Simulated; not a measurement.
**SrCd: densities and their changes**

Space group Pm-3m.

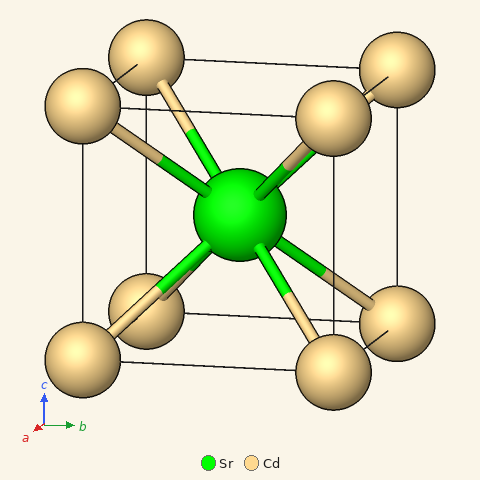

The conventional cell.

Input file:

```
crystal:
  lattice:
    - [4.003, 0.0, 0.0]
    - [0.0, 4.003, 0.0]
    - [0.0, 0.0, 4.003]
  atoms:
    - { symbol: Sr, position: [0.5, 0.5, 0.5] }
    - { symbol: Cd, position: [0.0, 0.0, 0.0] }
basis:
  ecutwfc: 500
  fft_grid_basis: typed
kpoints:
  mp_grid: { grid: [8, 8, 8] }
hamiltonian:
  xc: pbe
scf:
  occupations: { method: gaussian, width: 0.05 }
output:
  forces: true
  stress: true
  eigenvalues: true
  bader: true
  write_density: true
  volumetric_format: npy
  elf: true
```

Launched as:

```sh
dft run input.yaml --threads 1 --pin off --max-ram 2560MiB --backend cpu --events-out ev --progress --plain --runs-dir out
```

The picture shows the conventional cell (a = 4.00 Å, b = 4.00 Å, c = 4.00 Å, α = 90.00°, β = 90.00°, γ = 90.00°).

These are results of an electronic-structure code, DFT PBE, scalar-relativistic, plane waves, PAW, not measurements.

Core electrons are frozen (PAW), so the maps are meaningful between the atoms, not at the nuclei.

### 1. Bonding charge

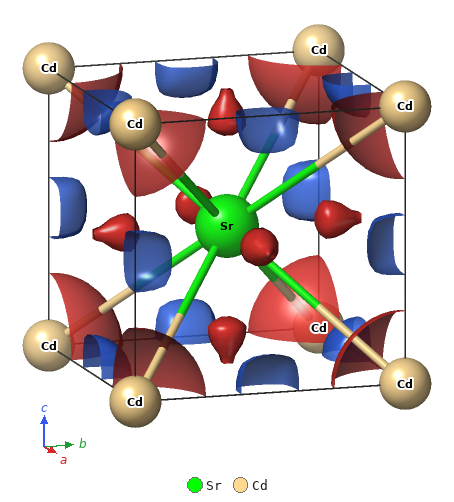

Deformation density (self-consistent density less superposed neutral spherical atoms): blue surfaces at +0.015 and red ones at −0.015 e/Å³, in the conventional cell seen slightly off an axis (the regions close to the nuclei are left out). Cores are masked to 1.0 Å (Sr) and 0.9 Å (Cd).

Q: What does the deformation density say about the bonding?

A: Cd–Sr (3.47 Å): Δρ is +0.006 e/Å³ at the midpoint. Over the whole cell, outside the masked cores, the largest gain, 0.019 e/Å³, lies 2.0 Å from a cadmium nucleus, and the largest loss lies at the edge of the masked core of Cd. The rearranged charge, half the integral of |Δρ|, is about 0.14 e an atom.

### 2. States by energy

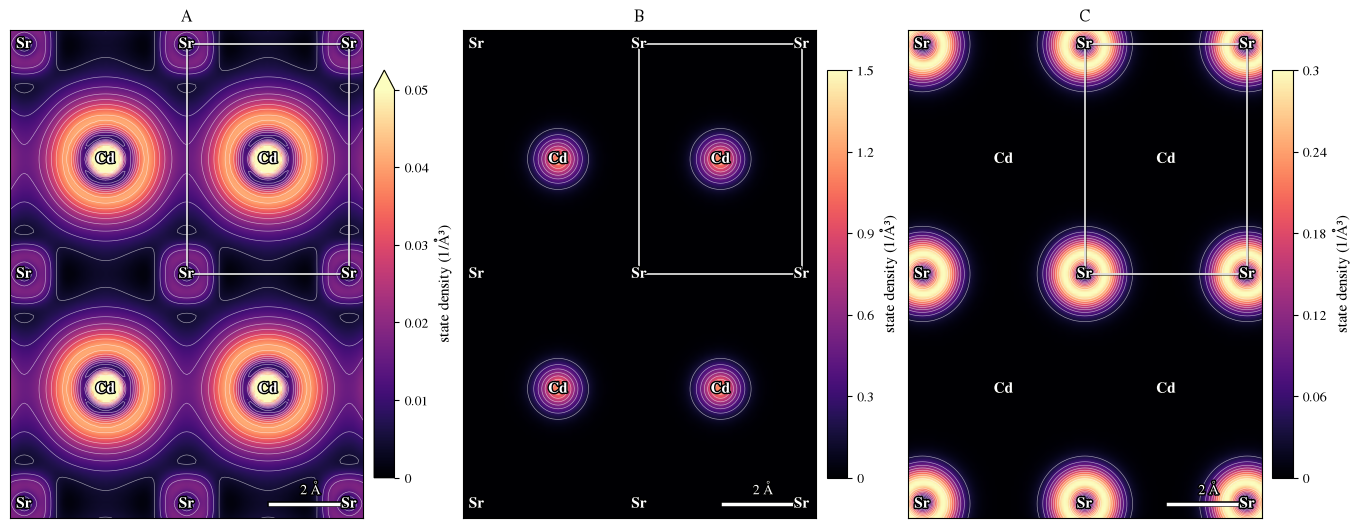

SrCd: densities of the states in three energy windows, on the (101̄) plane of the conventional cell.

Q: The windows, about the Fermi level, are −18.01 to −17.68 eV, −8.73 to −8.38 eV and −3.9 to −1.9 eV. Which panel shows which?

A: Panel A: −3.9 to −1.9 eV, the middle third of the occupied valence band, mainly Cd 5s (80 %) and Sr 5s (15 %).
Panel B: −8.73 to −8.38 eV, a separate group of bands, mainly Cd 4d (over 95 %).
Panel C: −18.01 to −17.68 eV, a separate group of bands (semicore or deep states), mainly Sr 4p (over 95 %).
The characters are Löwdin shares on a minimal set of atomic orbitals.

### 3. Moving an atom

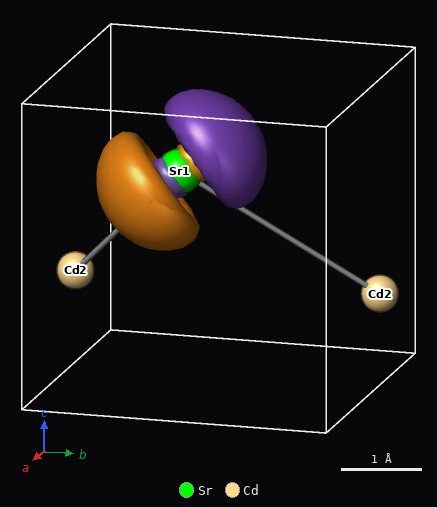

SrCd: one atom of the 2-atom cell (and its periodic copies) was moved a little. Density after less density before, orange at +0.08 and purple at −0.08 e/Å³, seen slightly off an axis; cell a = 4.00 Å, b = 4.00 Å, c = 4.00 Å, α = 90.00°, β = 90.00°, γ = 90.00°. The lobes lie largely inside the PAW sphere, where the density is a smoothed one.

Q: Find the displaced atom and its direction.

A: Sr1 moved towards the orange lobe, down and to the left in the picture. In the run the shift was 0.05 Å roughly along [1 −2 −1] in the axes of the cell drawn.

Q: What restoring force does the calculation give for this move?

A: The force on it changes by 0.10 eV/Å along the move, against it: a stiffness of about 2.1 eV/Å² for this sublattice shift.

Run times: 15 s (base cell), 6.1 s (state densities) and 69 s (moved atom), on 1 thread of Arm Neoverse N1, with other jobs on the host.
